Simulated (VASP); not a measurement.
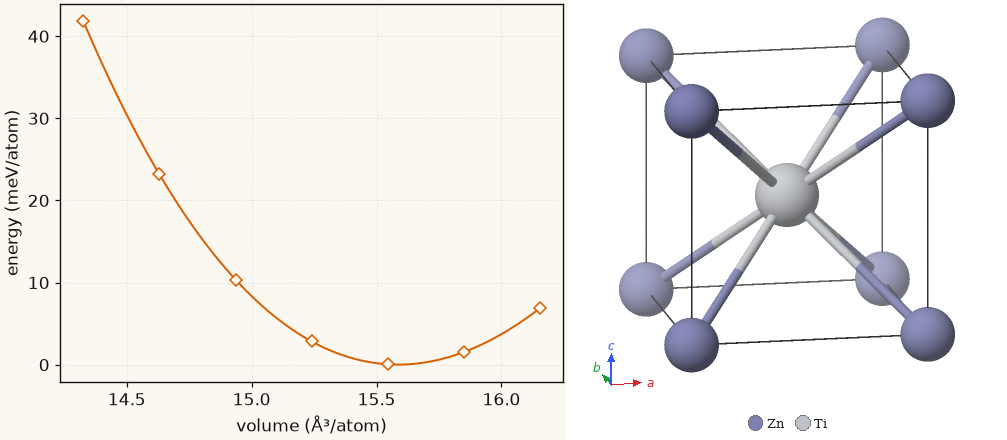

Plotted: energy against volume for TiZn, space group Pm-3m (No. 221). The conventional cell is drawn beside the plot.

Cell as given: a = 3.124 Å, b = 3.124 Å, c = 3.124 Å, α = 90.00°, β = 90.00°, γ = 90.00°; 2 atoms.

Calculation (VASP 6.6.1): plane-wave DFT, no spin polarisation; energies at scaled volumes of the given cell, shape and fractions fixed, counted from the fit's minimum, third-order Birch-Murnaghan fit. Level: PBE.

| setting | value |
| --- | --- |
| k mesh | 9×9×9 |
| occupations | Fermi–Dirac |
| smearing width | 0.05 eV |
| potentials | VASP PAW PBE potentials, recommended |
| wave cutoff | 520 eV |

This calculation gives: equilibrium volume 15.59 Å³/atom and bulk modulus 113 GPa.

Now Zn is replaced by Pt on all its sites, which gives TiPt in the same structure. The second calculation uses k mesh 8×8×8. What happens?

The equilibrium volume rises from 15.59 to 16.07 Å³/atom (+3.1 %) and the bulk modulus rises from 113 to 182 GPa (+61 %).

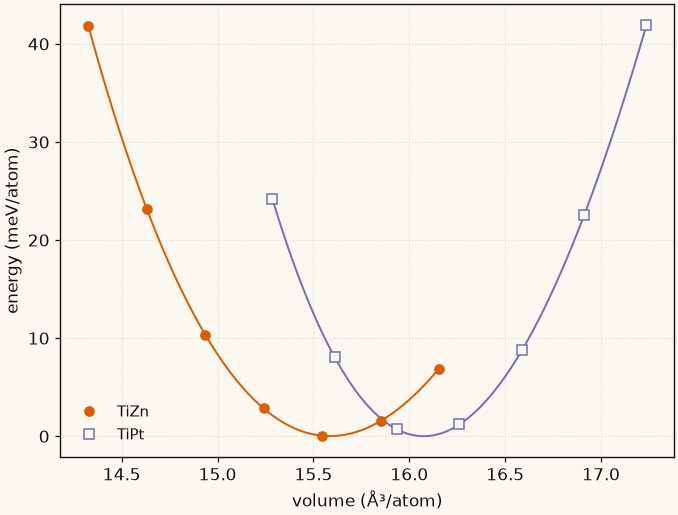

The two results together.

For TiPt, limits of the calculation: spin-orbit coupling left out, heavy elements.

V0 and the bulk modulus come from third-order Birch–Murnaghan fits.

Wall-clock times with 2 atoms in the input: PBE single point (2 runs), 12 s each; PBE equation of state (13 runs), 10 to 95 s each. They ran on one MPI rank of AMD EPYC 9R45 (Zen 5) or Intel Xeon Platinum 8488C (Sapphire Rapids). Launch command: `mpirun -np 1 vasp_std > vasp.out`. Each time covers all that its run computed. The hosts were shared, so the times are rough.
